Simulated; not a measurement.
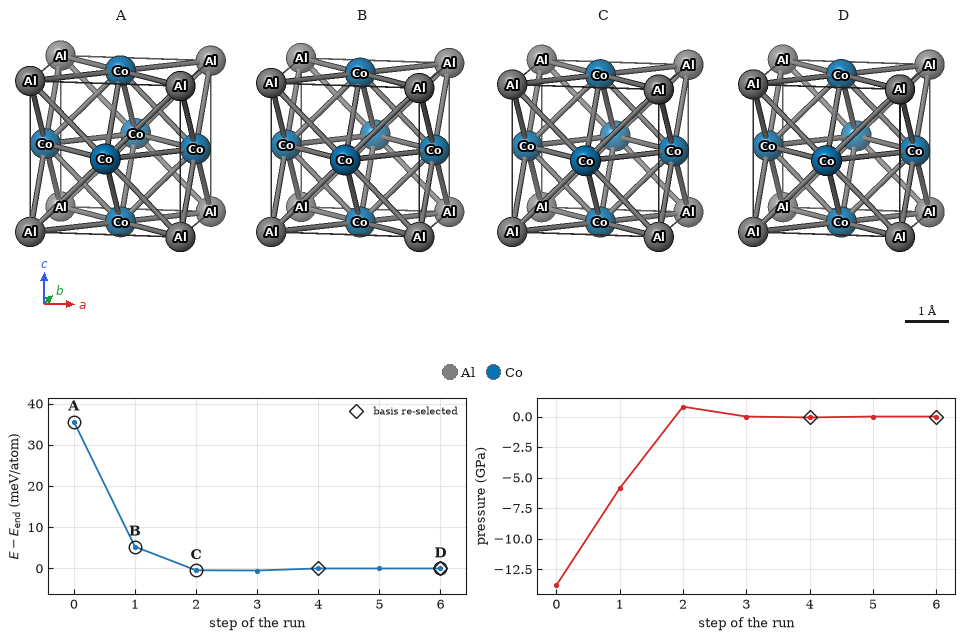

Frames of a relaxation of a crystal of AlCo₃ (set up in Pm-3m), marked on the history of the run. Style: ball-and-stick. Shown: the cell of the calculation, slightly off an axis.

Case: no spin polarisation.

Computed with DFT PBEsol, scalar-relativistic, plane waves, PAW.

The input:
```yaml
crystal:
  lattice:
    - [3.574948, 0.0, 0.0]
    - [0.0, 3.574948, 0.0]
    - [0.0, 0.0, 3.574948]
  atoms:
    - { symbol: Al, position: [0.0, 0.0, 0.0] }
    - { symbol: Co, position: [0.5, 0.5, 0.0] }
    - { symbol: Co, position: [0.5, 0.0, 0.5] }
    - { symbol: Co, position: [0.0, 0.5, 0.5] }
basis:
  ecutwfc: 420
kpoints:
  mp_grid: { grid: [12, 12, 12] }
hamiltonian:
  xc: pbesol
scf:
  occupations: { method: gaussian, width: 0.1 }
  lower_state_search: "off"
output:
  forces: true
  stress: true
  eigenvalues: true
relax:
  adjacent_minimum: "off"
  f_tol: 0.01
  max_steps: 60
  cell: { stress_tol: 0.05 }
```

Launched with:
```bash
dft run input.yaml --threads 1 --pin off --max-ram 2560MiB --backend cpu --events-out ev --progress --plain --runs-dir out
```

Q: Describe the path.

A: After 4 accepted moves (6 points after the start) the energy has fallen by 35.6 meV per atom. All forces vanish by symmetry, so only the cell relaxes. Pressure: −13.81 GPa at the start and 0.00 GPa at the end. At 2 points the geometry stayed and the basis and grid were re-selected for the new cell (energy shift of 0.5 meV per atom at most each time). The atoms keep their places relative to the cell (all moves are under 0.005 Å). The drawn cell changes as follows: a = b = c 3.575 → 3.492 Å (−2.3 %); the volume changes by −6.8 %. Among the contacts that change: Al1–Co2 2.528 → 2.469 Å, Co2–Co3 2.528 → 2.469 Å. The space group stays Pm-3m (No. 221). Cost: 27 s on 1 thread of Oxide Virtual Turin-like Processor (Zen 5) (shared host), peak memory 0.45 GiB. Energy changes below include the shifts from bases selected anew. From step 0 to 1: volume −4.2 %, energy −30.3 meV per atom. From step 1 to 2: volume −3.0 %, energy −5.7 meV per atom. From step 2 to 6: volume +0.3 %, energy +0.4 meV per atom.

Limits of the set-up: an element that often carries a moment was run without spin polarisation.
